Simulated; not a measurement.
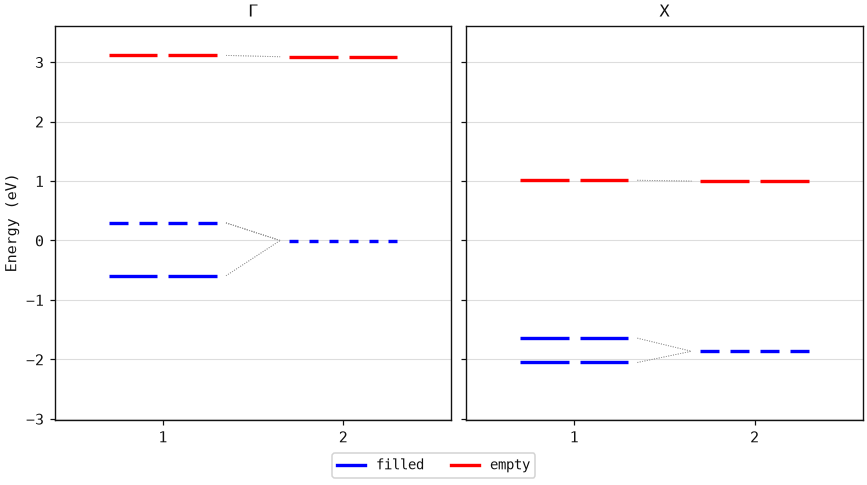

Levels at Γ and X, each bar one state with spin counted. Zero is the valence top without spin-orbit coupling, and the two sets are aligned on the mean of the six top valence states at Γ.

System: rocksalt MgTe, space group Fm-3m (No. 225), 2 atoms in the primitive cell; cubic a = 5.945 Å. Run without spin-orbit coupling: r2SCAN, built-in PAW, 8×8×8 k mesh, 500 eV cutoff, Fermi-Dirac smearing of 0.05 eV. Run with it: r2SCAN, built-in PAW, 6×6×6 k mesh, 500 eV cutoff, Fermi-Dirac smearing of 0.05 eV. Neither carries moments.

**Which column includes spin-orbit coupling?**

Column 1: it splits levels that are degenerate in column 2.

**How does spin-orbit coupling split the valence top at Γ?**

The threefold valence top at Γ (six states with spin) splits into a fourfold level on top and a twofold one 0.89 eV below it, the split-off level.

**What happens to the direct gaps?**

The vertical gap goes from 3.09 to 2.82 eV at Γ and from 2.86 to 2.66 eV at X. A third of the splitting is 0.30 eV, which accounts for the change at Γ: the fourfold level rises by about that much.

The PAW data sets were made with another functional. LDA, GGA and most meta-GGA functionals understate gaps. The usual form of MgTe is wurtzite or NiAs-type.

Wall times with 2 atoms in the input: r2SCAN band structure, 6.9 s; r2SCAN band structure with spin-orbit coupling, 51 s. They ran on 2 threads of Arm Neoverse V2. Launch command: `dft run input.yaml --threads 2 --pin off --max-ram 5632MiB --backend cpu --events-out ev --progress --plain --runs-dir out`. Each time covers all that its run computed. The hosts were shared, so the times are rough. The program was a development build.
